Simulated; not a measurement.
System: wurtzite AlAs, space group P6_3mc, 4 atoms in the cell, relaxed with r2SCAN.

```
Al As
1.0
     4.00630    0.00000    0.00000
    -2.00315    3.46956    0.00000
     0.00000    0.00000    6.58643
Al As
2 2
Cartesian
  0.0000 2.3130 0.0054
  2.0032 1.1565 3.2986
  0.0000 2.3130 2.4711
  2.0032 1.1565 5.7643
```

PBE, built-in PAW set, no spin polarisation, no spin-orbit coupling, 12×12×4 k mesh, 420 eV cutoff, Fermi-Dirac smearing of 0.02 eV.

What does the calculation give for the electronic structure?

There is a gap; over the k points computed it is 1.72 eV (indirect; the smallest direct gap on the k mesh is 1.78 eV). Within the window shown, the tallest peak of the filled states lies 1.5 eV under the valence-band top, at about 3.8 states per eV and cell.

Spin-orbit coupling is left out, which matters for As. LDA, GGA and most meta-GGA functionals understate gaps. The usual form of AlAs is zincblende.

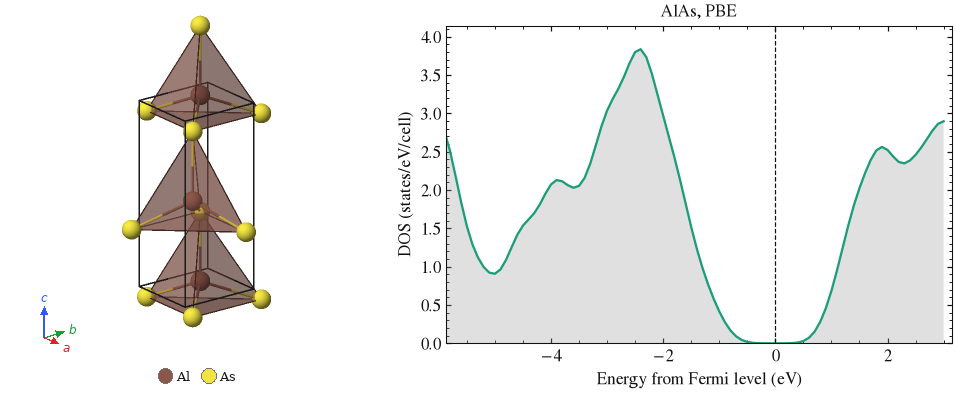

Density of states, beside the structure. Energies are counted from the Fermi level. The DOS curve is built from the levels of the k mesh with Gaussians 0.55 eV wide, which also blur the band edges; ripples of that width can come from the mesh.

Time and hardware: the PBE band structure behind this (4 atoms in its input) took 16 s on 2 threads of Arm Neoverse N1. Command: `dft run input.yaml --threads 2 --pin off --max-ram 2211MiB --backend cpu --events-out ev --progress --plain --runs-dir out`. The host was shared, so the time is rough. The program was a development build.
